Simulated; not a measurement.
A series of calculations on SiO$_{2}$

Part 1: Relaxation

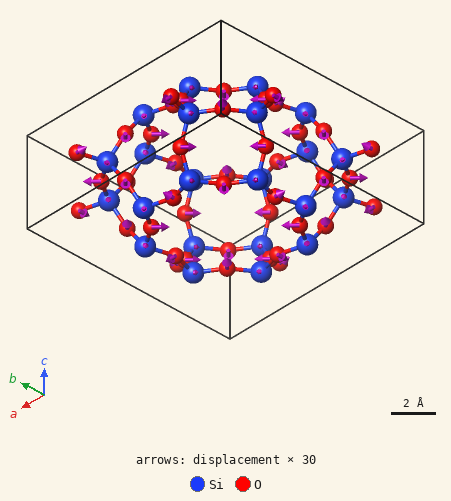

A relaxation of a crystal of SiO₂ (set up in I4/mmm). The starting structure is drawn; purple arrows show the displacements, magnified 30 times.

The picture is a ball-and-stick view of the conventional cell (2 times the calculation's cell), seen from a free direction. Lengths and directions refer to the drawn axes.

Case: the database's cell, atoms relaxed.

The calculation used DFT LDA, scalar-relativistic, plane waves, PAW.

Input file:
```yaml
crystal:
  lattice:
    - [-6.51702593, 6.51702593, 2.624035535]
    - [6.51702593, -6.51702593, 2.624035535]
    - [6.51702593, 6.51702593, -2.624035535]
  atoms:
    - { symbol: Si, position: [0.21021096, 0.38130185, 0.59151281] }
    - { symbol: Si, position: [0.38130185, 0.78978904, 0.17109089] }
    - { symbol: Si, position: [0.61869815, 0.21021096, 0.82890911] }
    - { symbol: Si, position: [0.78978904, 0.38130185, 0.17109089] }
    - { symbol: Si, position: [0.21021096, 0.61869815, 0.82890911] }
    - { symbol: Si, position: [0.78978904, 0.61869815, 0.40848719] }
    - { symbol: Si, position: [0.38130185, 0.21021096, 0.59151281] }
    - { symbol: Si, position: [0.61869815, 0.78978904, 0.40848719] }
    - { symbol: O, position: [0.89285334, 0.10714666, 0.5] }
    - { symbol: O, position: [0.10714666, 0.60714666, 0.21429332] }
    - { symbol: O, position: [0.39285334, 0.89285334, 0.78570668] }
    - { symbol: O, position: [0.60714666, 0.39285334, 0.5] }
    - { symbol: O, position: [0.10714666, 0.89285334, 0.5] }
    - { symbol: O, position: [0.89285334, 0.39285334, 0.78570668] }
    - { symbol: O, position: [0.60714666, 0.10714666, 0.21429332] }
    - { symbol: O, position: [0.39285334, 0.60714666, 0.5] }
    - { symbol: O, position: [0.24303649, 0.5, 0.74303649] }
    - { symbol: O, position: [0.5, 0.75696351, 0.25696351] }
    - { symbol: O, position: [0.5, 0.24303649, 0.74303649] }
    - { symbol: O, position: [0.75696351, 0.5, 0.25696351] }
    - { symbol: O, position: [0.31326444, 0.31326444, 0.62652888] }
    - { symbol: O, position: [0.31326444, 0.68673556, 0.0] }
    - { symbol: O, position: [0.68673556, 0.31326444, 0.0] }
    - { symbol: O, position: [0.68673556, 0.68673556, 0.37347112] }
basis:
  ecutwfc: 420
kpoints:
  mp_grid: { grid: [6, 6, 6] }
hamiltonian:
  xc: lda
scf:
  occupations: { method: gaussian, width: 0.02 }
output:
  forces: true
  stress: true
  eigenvalues: true
relax:
  adjacent_minimum: "off"
  f_tol: 0.01
  max_steps: 40
```

Run as
```bash
dft run input.yaml --threads 4 --pin off --max-ram 10240MiB --backend cpu --events-out ev --progress --plain --runs-dir out
```

Question: Which element moves most?

Answer: Oxygen: up to 0.029 Å, against 0.008 Å for silicon.

Question: What did the optimiser do to the structure, and how much energy did it gain?

Answer: The energy falls by 0.3 meV per atom in 4 geometry steps. Largest force component: 0.073 eV/Å at the start, 0.0095 eV/Å at the end. The largest moves, 0.029 Å, are those of O21, O22, O23 and O24. O21 goes along [1 1 0]. Largest moves by element: O 0.029 Å, Si 0.008 Å. The cell doesn't change. Bond angles that change, for instance: Si3–O19–Si7 149.1° → 151.2°. The space group stays I4/mmm (No. 139). The run took 2.3 min on 4 threads of Intel(R) Xeon(R) Processor @ 2.70GHz, on a shared host, peak memory 1.7 GiB.

Part 2: Relaxation

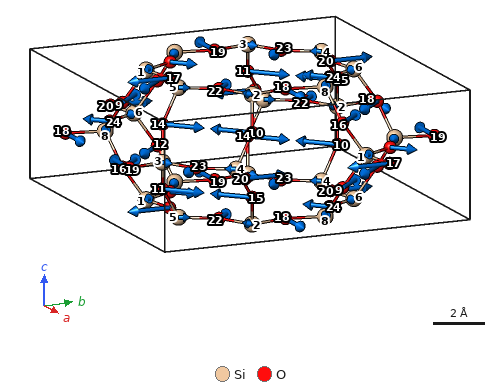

This is a relaxation of crystalline SiO$_{2}$ (set up in I4/mmm). The starting structure is drawn; blue arrows show the displacements, 30 times their true length.

Style: ball-and-stick. Shown: the conventional cell (2 times the calculation's cell), slightly off an axis. Lengths and directions refer to the drawn axes.

Case: volume × 1.06, shape and atoms relaxed.

Theory: DFT LDA, scalar-relativistic, plane waves, PAW.

The input:
```yaml
crystal:
  lattice:
    - [-6.6373109343, 6.6373109343, 2.6574668403]
    - [6.6373109343, -6.6373109343, 2.6574668403]
    - [6.6373109343, 6.6373109343, -2.6574668403]
  atoms:
    - { symbol: Si, position: [0.2126341375, 0.3802826163, 0.5929167539] }
    - { symbol: Si, position: [0.3802826163, 0.7873658625, 0.1676484788] }
    - { symbol: Si, position: [0.6197173837, 0.2126341375, 0.8323515212] }
    - { symbol: Si, position: [0.7873658625, 0.3802826163, 0.1676484788] }
    - { symbol: Si, position: [0.2126341375, 0.6197173837, 0.8323515212] }
    - { symbol: Si, position: [0.7873658625, 0.6197173837, 0.4070832461] }
    - { symbol: Si, position: [0.3802826163, 0.2126341375, 0.5929167539] }
    - { symbol: Si, position: [0.6197173837, 0.7873658625, 0.4070832461] }
    - { symbol: O, position: [0.8980694226, 0.1019305774, 0.5] }
    - { symbol: O, position: [0.1019305774, 0.6019305774, 0.2038611548] }
    - { symbol: O, position: [0.3980694226, 0.8980694226, 0.7961388452] }
    - { symbol: O, position: [0.6019305774, 0.3980694226, 0.5] }
    - { symbol: O, position: [0.1019305774, 0.8980694226, 0.5] }
    - { symbol: O, position: [0.8980694226, 0.3980694226, 0.7961388452] }
    - { symbol: O, position: [0.6019305774, 0.1019305774, 0.2038611548] }
    - { symbol: O, position: [0.3980694226, 0.6019305774, 0.5] }
    - { symbol: O, position: [0.2366431601, 0.5, 0.7366431601] }
    - { symbol: O, position: [0.5, 0.7633568399, 0.2633568399] }
    - { symbol: O, position: [0.5, 0.2366431601, 0.7366431601] }
    - { symbol: O, position: [0.7633568399, 0.5, 0.2633568399] }
    - { symbol: O, position: [0.3188444877, 0.3188444877, 0.6376889755] }
    - { symbol: O, position: [0.3188444877, 0.6811555123, 0.0] }
    - { symbol: O, position: [0.6811555123, 0.3188444877, 0.0] }
    - { symbol: O, position: [0.6811555123, 0.6811555123, 0.3623110245] }
basis:
  ecutwfc: 420
kpoints:
  mp_grid: { grid: [6, 6, 6] }
hamiltonian:
  xc: lda
scf:
  occupations: { method: gaussian, width: 0.02 }
output:
  forces: true
  stress: true
  eigenvalues: true
relax:
  adjacent_minimum: "off"
  f_tol: 0.01
  max_steps: 30
  cell: { stress_tol: 0.1, fix: [volume] }
```

Launched with:
```bash
dft run input.yaml --threads 4 --pin off --max-ram 10240MiB --backend cpu --events-out ev --progress --plain --runs-dir out
```

Question: Atoms of which element are displaced furthest, and by how much?

Answer: Oxygen: up to 0.062 Å, against 0.017 Å for silicon.

Question: What did the optimiser do to the structure, and how much energy did it gain?

Answer: The energy falls by 2.2 meV per atom in 5 accepted moves (6 points after the start). The largest force component goes from 0.2 to 0.0025 eV/Å. Pressure: −5.23 GPa at the start and −4.11 GPa at the end. At 1 point the geometry stayed and the basis and grid were re-selected for the new cell (energy shift of less than 0.05 meV per atom at most each time). The largest moves relative to the cell, 0.062 Å, are those of O17, O18, O19 and O20. O20 goes along +b. Largest moves by element: O 0.062 Å, Si 0.017 Å. The drawn cell changes at constant volume: a = b 13.275 → 13.279 Å (0.0 %), c 5.315 → 5.311 Å (−0.1 %). Among the contacts that change: Si1–O16 1.625 → 1.618 Å, Si1–O17 1.621 → 1.617 Å. Bond angles that change, for instance: Si3–O19–Si7 157.3° → 162.7°, Si1–O16–Si8 155.9° → 158.9°, Si3–O23–Si4 150.1° → 147.4°. The space group stays I4/mmm (No. 139).

Part 3: A change

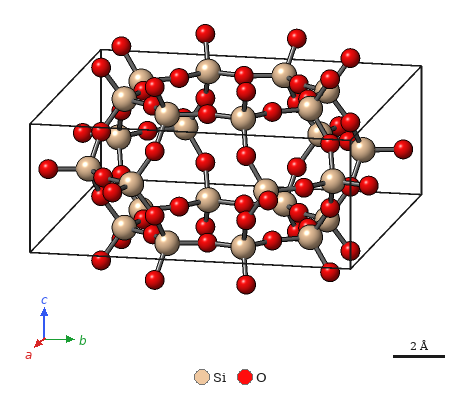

This is crystalline SiO2 (set up in I4/mmm). The picture is a ball-and-stick view of the conventional cell (2 times the calculation's cell), seen slightly off an axis. Lengths and directions refer to the drawn axes.

The calculation used DFT LDA, scalar-relativistic, plane waves, PAW. Set-up: plane-wave cutoff 420 eV; k-point mesh 6 × 6 × 6; occupations gaussian; smearing width 0.02 eV; no spin polarisation.

The variant: The volume is changed by +10.0 %. The cell's shape and the atoms are relaxed at that volume.

Question: What does the calculation give for the changed structure?

Answer: The energy rises by 39.1 meV per atom. The pressure goes from 0.0 to −7.3 GPa. Cell: a = b 12.994 → 13.436 Å (+3.4 %), c 5.233 → 5.384 Å (+2.9 %). Volume +10.0 %. The largest moves relative to the cell, 0.20 Å, are those of O atoms. By element the largest moves are O 0.20 Å, Si 0.06 Å. Near-neighbour distances before and after: O–Si 1.604 → 1.632 to 1.637 Å. The space group stays I4/mmm (No. 139).

Drawn alike, the variant:

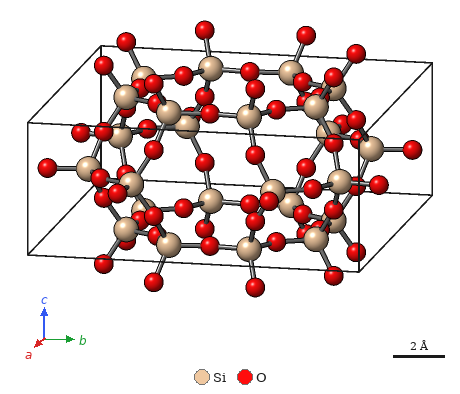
